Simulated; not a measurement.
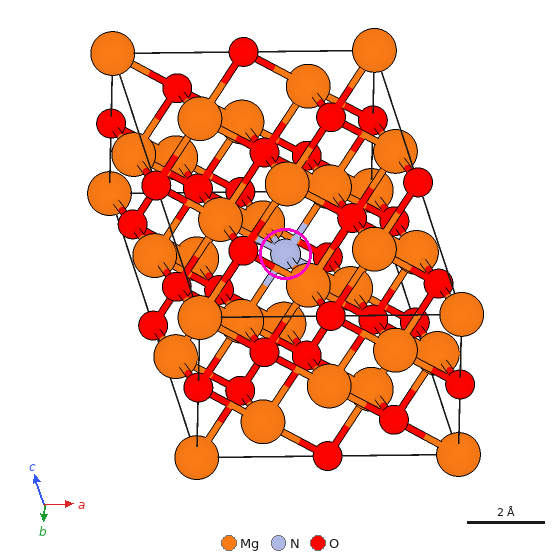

A ball-and-stick picture of a crystal structure, seen from a general direction. Thin lines show the supercell, with boundary atoms drawn in all their periodic places. The host is MgO, in a cell of 32 sites, and the cell is neutral. A ring marks the defect's site.

Question: What defect is present?

Answer: Nitrogen on an oxygen site (a substitutional impurity). It is bonded to six Mg in an octahedral arrangement at about 2.1 Å.

Run with an electronic-structure code, DFT PBE, scalar-relativistic, plane waves, PAW and these settings: wavefunction cutoff 420 eV, a 4×4×4 sampling of the Brillouin zone, Gaussian smearing of 0.01 eV, collinear spins.

Question: Does a spin moment come with the defect?

Answer: Yes, a net moment of 1.0 μB per cell in this solution.

The atoms were relaxed in the host's cell with the program, DFT PBE, scalar-relativistic, plane waves, PAW.

Time and hardware: the PBE relaxation behind this (32 atoms in its input) took 60 s on 4 threads of Intel Xeon at 2.7 GHz, with a peak memory of 1.5 GiB. The machine was shared, so the time is rough. The program was a development build.
